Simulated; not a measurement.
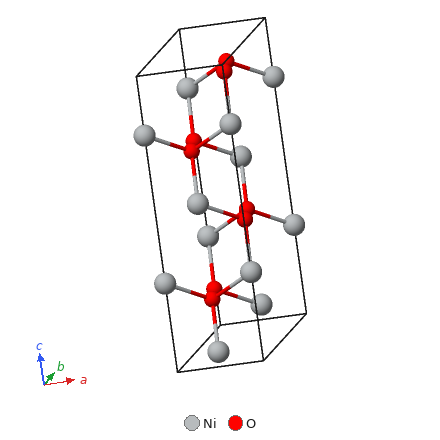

The system is NiO2 (R-3m, No. 166; 12 atoms in the cell); the picture shows the reference structure. 
- Gamma surface: rigid slide across a plane, one fault a cell; the plane is (1 0 1) of the conventional cell, and the faces at the cut hold O and Ni.
- Places are given modulo a cell vector. The map is drawn in real space over the plane of the slide.
- Nothing is relaxed (rigid halves, spacing across the cut fixed).
- The scan uses an 8 × 8 grid; 32 points were computed and 25 follow by symmetry. At 7 points there is no value (left out of the scan, as a rule where atoms come close).
- All energies are given in meV/Å² relative to the lowest grid point.
- The band gap closes in part of the range.
- Level of theory: DFT PBE+D3(BJ), scalar-relativistic, plane waves, PAW. Settings: cutoff 520 eV, k-mesh 10×6×3 in the order of the run's cell vectors, fermi-dirac smearing 0.05 eV, no spin polarisation.

Its coordinates:

```xyz
12
Lattice="1.4052 -2.4339 0.0000 1.4052 -0.8113 -4.8124 8.4311 4.8677 0.0000" Properties=species:S:1:pos:R:3 pbc="T T T"
Ni    6.7436    3.8934    0.0000
Ni    1.1229   -0.9743    0.0000
Ni    2.5281    1.4596    0.0000
Ni    5.3384    1.4596    0.0000
O     9.5540    2.2709   -0.9442
O     2.5281   -0.1630   -0.9442
O     5.3384   -0.1630   -0.9442
O     6.7436    2.2709   -0.9442
O     9.5540    2.2709   -3.8681
O     2.5281   -0.1630   -3.8681
O     5.3384   -0.1630   -3.8681
O     6.7436    2.2709   -3.8681
```

Range: slide along a1 from 0.000 to 0.875; slide along a2 from 0.000 to 0.875.

Question: What will the energy surface look like?

Answer: The lowest grid point is at (0/8, 0/8) of the cell vectors. A higher local minimum lies near (2/8, 4/8) of the cell vectors (170 meV/Å² above the lowest at that grid point). These are metastable stacking faults of the rigid slide. The highest grid point, (4/8, 0/8) of the cell vectors, lies 645 meV/Å² above the lowest. On the interpolated surface the easiest way out of the lowest well to its copy in the next cell or period passes a barrier of about 192 meV/Å².

```
slide along a2 ↓, slide along a1 →  0/8  1/8  2/8  3/8  4/8  5/8  6/8  7/8
                               7/8  162  162  165  168  187  187  168  165
                               6/8  320  374  320  244  224  233  224  244
                               5/8  238  259  259  238  233  243  243  233
                               4/8  202  178  170  178  202  231  246  231
                               3/8  235  267  329  329  267  235  240  240
                               2/8  298  636    –    –    –  636  298  217
                               1/8  156  476    –    –    –    –  476  156
                               0/8    0   60  254  507  645  507  254   60
```

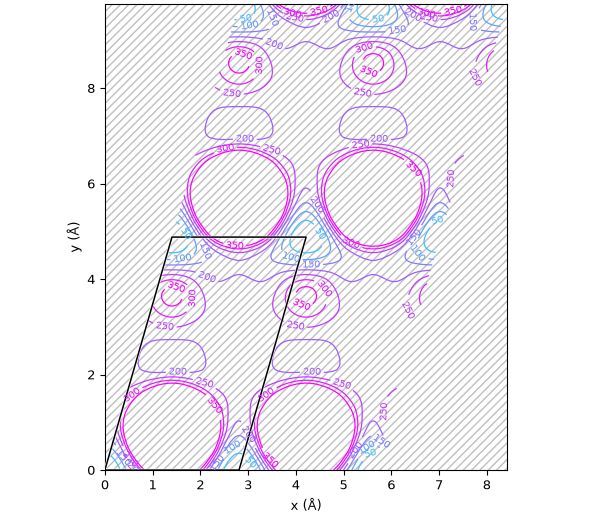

In the figure: contour lines labelled in meV/Å² (none above 350), the outline of one cell of the 2 × 2 shown, hatched blanks where no value was computed. Between grid points the surface is interpolated.

Time for the 32 points that were run: 22 min on 2 threads of Intel(R) Xeon(R) 6975P-C (Granite Rapids), with other jobs on the host.
